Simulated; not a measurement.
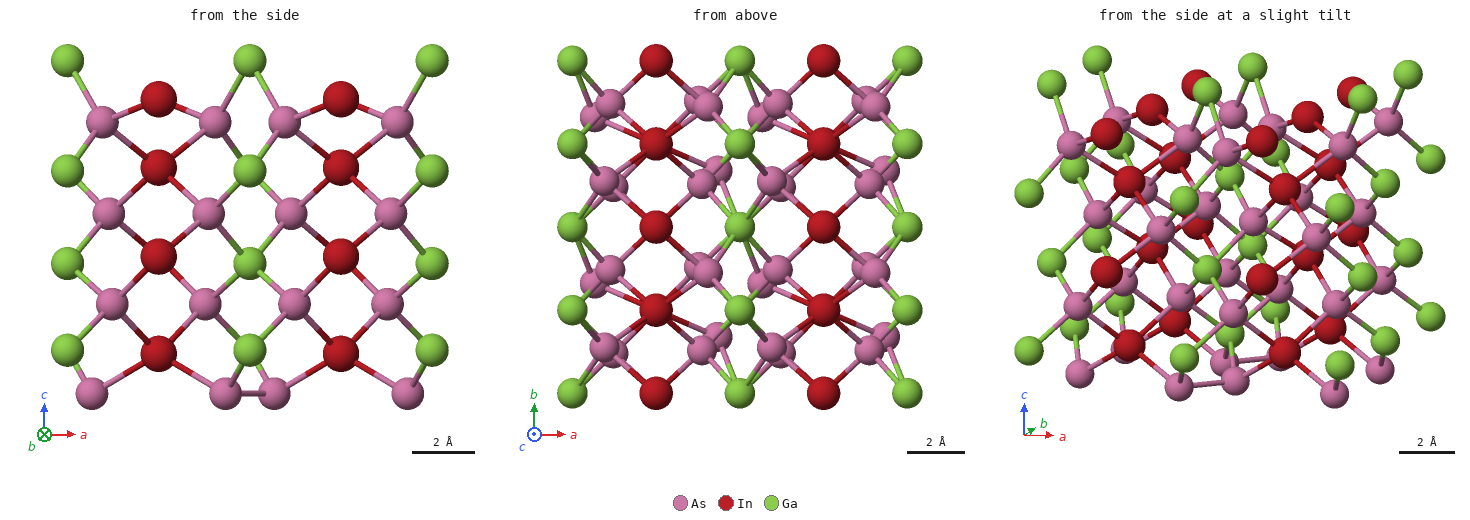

A ball-and-stick picture of a periodic slab, seen from the side, from above and from the side at a slight tilt. The surface normal points up in side views; the vacuum is left out. 2×2 cells are drawn in the plane, with atoms at the edges repeated.

The cell holds 4 In, 4 Ga, 8 As. The slab was cut from bulk InGaAs2 (P-4m2).

Question: Name the terminations.

Answer: The top face ends in Ga, the bottom face in As. The faces differ, so the slab can carry a dipole.

Question: Estimate the thickness.

Answer: About 11 Å from the lowest to the highest atom.

Question: Give the sequence of planes from the top.

Answer: Nine planes: Ga / In / As / InGa / As / InGa / As / InGa / As.

Question: What facet is shown?

Answer: (1 1 0).

Method used: DFT PBEsol, scalar-relativistic, plane waves, PAW. It ran with a cutoff energy of 420 eV, a 6×6×1 k-point grid, Gaussian smearing of 0.1 eV, no spin polarisation.

Question: Work functions?

Answer: 3.68 eV at the top and 5.31 eV at the bottom.

The cell started as a structure based on an entry of the Materials Project, from which, or from its relaxed cell, a slab was cut. The atoms were relaxed in a fixed cell with the program, DFT PBEsol, scalar-relativistic, plane waves, PAW.

Timing: the PBEsol relaxation behind this (16 atoms in its input) took 26 min of wall time on 2 threads of Intel Xeon at 2.7 GHz, with a peak memory of 2.5 GiB. The command was `dft run input.yaml --threads 2 --pin off --max-ram 5120MiB --backend cpu --events-out ev --progress --plain --runs-dir out`. The host was shared, and the program was a development build.
